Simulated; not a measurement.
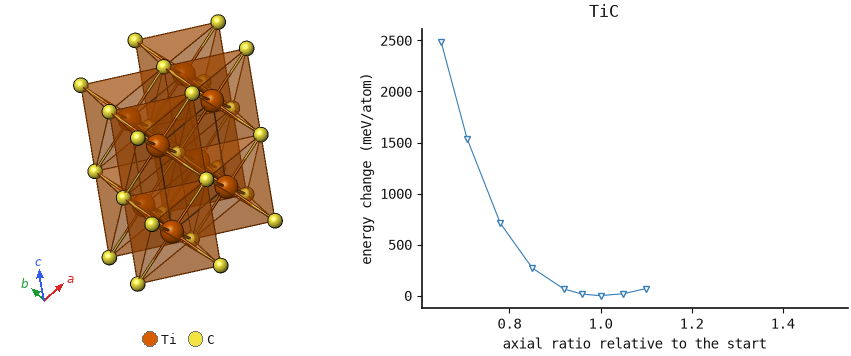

The plot gives the computed energy change against relative axial ratio for TiC, space group Fm-3m (No. 225). The cell is drawn beside the plot.

Starting cell:
```
CELL_PARAMETERS angstrom
0.00000 2.16400 2.16400
2.16400 0.00000 2.16400
2.16400 2.16400 0.00000
ATOMIC_POSITIONS crystal
Ti 0.00000 0.00000 0.00000
C 0.50000 0.50000 0.50000
```

How it was computed, with an electronic-structure code: deformation of a crystal at fixed volume, lengths along the axis scaled against those across it, fractional coordinates fixed, by plane-wave density functional theory with PAW datasets, free energies less that of the undisturbed cell; scalar-relativistic. Level: PBE, no spin polarisation.

- wave cutoff: 420 eV
- k mesh: 20×20×20
- occupations: Gaussian
- smearing width: 0.15 eV
- k shift: (0, 0, 0) (mesh steps)
- start: as given
- path: tetragonal
- axis direction: (0, 0, 1) (Cartesian unit vector)

The points at relative axial ratio 1.200, 1.300, 1.414 and 1.500 are left out of the plot. What values does the calculation give there?

```tsv
axial ratio relative to the start	energy change (meV/atom)
1.200	246
1.300	507
1.414	892
1.500	1234
```

Keep in mind: atoms far too close at some points of the scan; reference crystal is not relaxed.

Time and hardware: 13 of the runs behind this (PBE single point; inputs of 2 atoms) needed 3.6 to 12 s of wall time each (median 8.9 s), on one thread of Intel Xeon Platinum 8259CL (Skylake/Cascade Lake). Launch command: `dft run input.yaml --threads 1 --pin off --max-ram 2560MiB --backend cpu --events-out ev --progress --plain --runs-dir out`. The hosts were shared with other jobs. The program was a development build.
